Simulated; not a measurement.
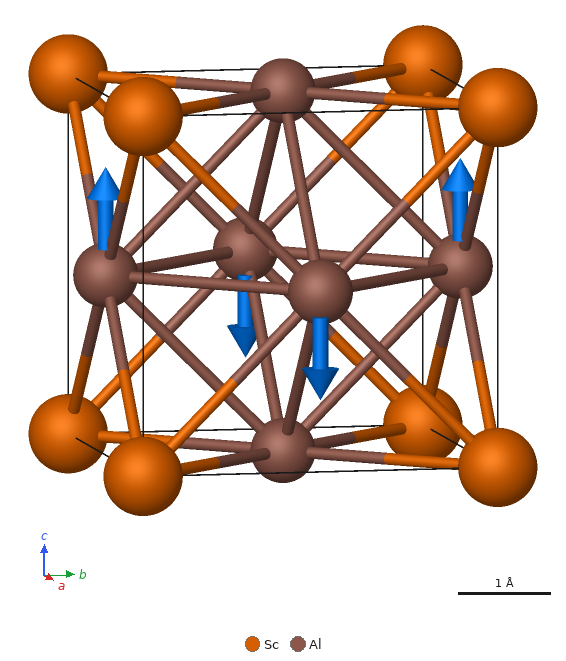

Lattice vibrations of a crystal of ScAl3 relaxed at 7 GPa, space group Pm-3m (No. 221), at the zone centre. The optical levels lie at 273 (×3), 288 (×3), 377 (×3) cm⁻¹. One mode is drawn. The blue arrows are the displacements of the atoms (eigenvector over the root of the mass), of arbitrary overall length and sign. Style: ball-and-stick. Shown: the cell of the calculation, slightly off an axis.

Method: DFT LDA, scalar-relativistic, plane waves, PAW. (plane-wave cutoff 420 eV; k-point mesh 10 × 10 × 10; occupations fermi dirac; smearing width 0.15 eV; target pressure 7 GPa; no spin polarisation)

The frequencies depend somewhat on the k-mesh and the smearing.

**To which level does it belong?**

The level at 288 cm⁻¹. This is the T₂u mode (triply degenerate; one member of the set is drawn), optical level 2 of 3, counted from below, silent by symmetry (neither infrared- nor Raman-active). The Sc atoms stay at rest; atoms of one kind move against one another, with no net shift of their sublattice.

The LDA phonon run behind this took 34 s on one thread of Intel Xeon 6975P-C (Granite Rapids), with a peak memory of 0.94 GiB. The command was `dft run input.yaml --threads 1 --pin off --max-ram 3072MiB --backend cpu --events-out ev --progress --plain --runs-dir out`. The host was shared, so the time is rough. The program was a development build.
